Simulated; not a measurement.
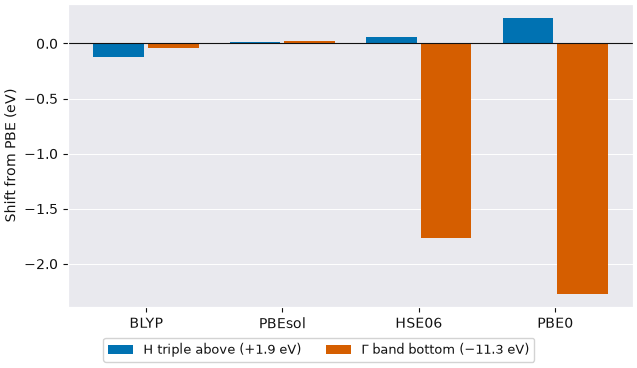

Levels near the Fermi level of bcc Al, space group Im-3m (No. 229), 1 atom in the primitive cell (cubic a = 3.182 Å), a metal, by five methods on one cell, as shifts from PBE. Each level is counted from the Fermi level of its run and named by k point, degeneracy (spin aside) and side; the legend gives its PBE energy; the band bottom is the lowest valence level above the core-like shells. The cell is at 4 GPa in PBE.

Which method departs most from PBE, and how?

Answer. PBE0: it moves H triple above by +0.23 eV and Γ band bottom by −2.27 eV. Exact exchange pushes filled levels down from the Fermi level and so widens the occupied bands.

How does the occupied bandwidth compare?

Answer. The Fermi level lies 11.31 eV (BLYP), 11.27 eV (PBE), 11.25 eV (PBEsol), 13.04 eV (HSE06) and 13.54 eV (PBE0) above the band bottom.

```
method  H triple above (eV)  Γ band bottom (eV)
  BLYP                 1.80              −11.31
   PBE                 1.93              −11.27
PBEsol                 1.94              −11.25
 HSE06                 1.99              −13.04
  PBE0                 2.16              −13.54
```

Settings. BLYP: BLYP with D3(BJ)-ATM dispersion, built-in PAW, 12×12×12 k mesh, 420 eV cutoff, tetrahedron occupations. PBE: built-in PAW, 12×12×12 k mesh, 420 eV cutoff, Fermi-Dirac smearing of 0.05 eV. PBEsol: built-in PAW, 10×10×10 k mesh, 420 eV cutoff, Fermi-Dirac smearing of 0.05 eV. HSE06: built-in PAW, 8×8×8 k mesh, 420 eV cutoff, Fermi-Dirac smearing of 0.05 eV. PBE0: built-in PAW, 8×8×8 k mesh, 420 eV cutoff, Fermi-Dirac smearing of 0.05 eV. No run carries moments or holds spin-orbit coupling.

BLYP, PBEsol, HSE06 and PBE0: the PAW data sets were made with another functional. This isn't the form of Al at room conditions, which is fcc. HSE06 and PBE0: the k mesh is thin for exact exchange. PBEsol: the k mesh is thin for a metal, so its Fermi level is uncertain. PBE0: unscreened exact exchange wrongly thins out the states at the Fermi level of a metal. The meshes or smearings differ, which moves the Fermi levels.

Time and hardware: 5 timed runs behind this took 0.59 to 14 s of wall time each (median 2.7 s), on 1 to 2 threads of various AMD EPYC, Arm Neoverse and Intel Xeon processors, plus one NVIDIA H100 GPU for 2 of the runs. Of these: PBEsol band structure, 0.59 s on 2 threads; PBE single point, 0.89 s on one thread; PBE0 single point, 12 s on one NVIDIA H100 GPU, with 2 threads; HSE06 single point, 14 s on one NVIDIA H100 GPU, with 2 threads. The times give a sense of scale, and aren't a controlled comparison. The hosts were shared, and the program was a development build.
